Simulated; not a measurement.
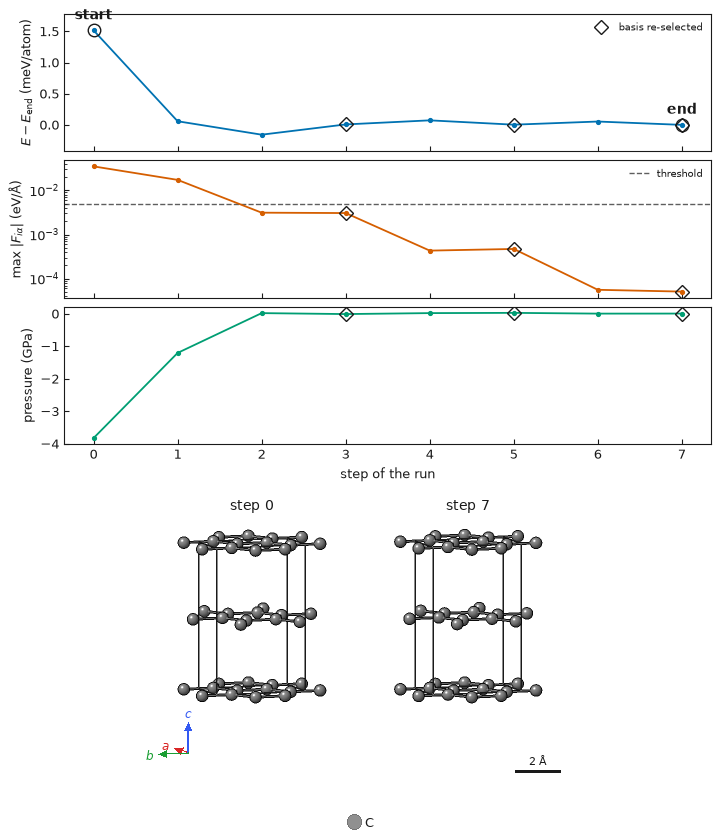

First and last geometry of a relaxation of solid C (set up in Fmmm), with the history of the run. Style: ball-and-stick. Shown: the conventional cell (4 times the calculation's cell), from a free direction. Lengths and directions refer to the drawn axes.

Method: DFT LDA, scalar-relativistic, plane waves, PAW.

Input file:
```yaml
crystal:
  lattice:
    - [0.0, 2.127, 3.348]
    - [1.228, 0.0, 3.348]
    - [1.228, 2.127, 0.0]
  atoms:
    - { symbol: C, position: [0.16667, 0.83333, 0.16667] }
    - { symbol: C, position: [0.83333, 0.16667, 0.83333] }
basis:
  ecutwfc: 420
kpoints:
  mp_grid: { grid: [14, 14, 14] }
hamiltonian:
  xc: lda
scf:
  occupations: { method: gaussian, width: 0.02 }
output:
  forces: true
  stress: true
  eigenvalues: true
  write_density: true
  write_potential: true
  elf: true
  volumetric_format: npy
relax:
  adjacent_minimum: "off"
  f_tol: 0.005
  max_steps: 80
  cell: { stress_tol: 0.05 }
```

Launched with:
```bash
dft run input.yaml --threads 1 --pin off --max-ram 2560MiB --backend cpu --events-out ev --progress --plain --runs-dir out
```

**What do the curves and the structures tell?**

It converged. The energy falls by 1.5 meV per atom in 4 accepted moves (7 points after the start). Largest force component: 0.035 eV/Å at the start, under 0.0001 eV/Å at the end. The pressure goes from −3.82 to 0.01 GPa. At 3 points the geometry stayed and the basis and grid were re-selected for the new cell (energy shift of 0.2 meV per atom at most each time). The atoms keep their places relative to the cell (all moves are under 0.005 Å). Cell: a 2.456 → 2.445 Å (−0.5 %), b 4.254 → 4.234 Å (−0.5 %), c 6.696 → 6.737 Å (+0.6 %). Volume −0.3 %. Among the contacts that change: C1–C2 1.418 → 1.412 Å. The space group stays Fmmm (No. 69).

Limits of the set-up: without a dispersion correction the spacing of layers or molecules that only dispersion holds together is unreliable.

Timing: a run of the LDA cell relaxation behind this (2 atoms in its input) took 38 s of wall time on one thread of Intel Xeon Platinum 8488C (Sapphire Rapids), with a peak memory of 0.4 GiB. The host was shared, so the time is rough. The program was a development build.
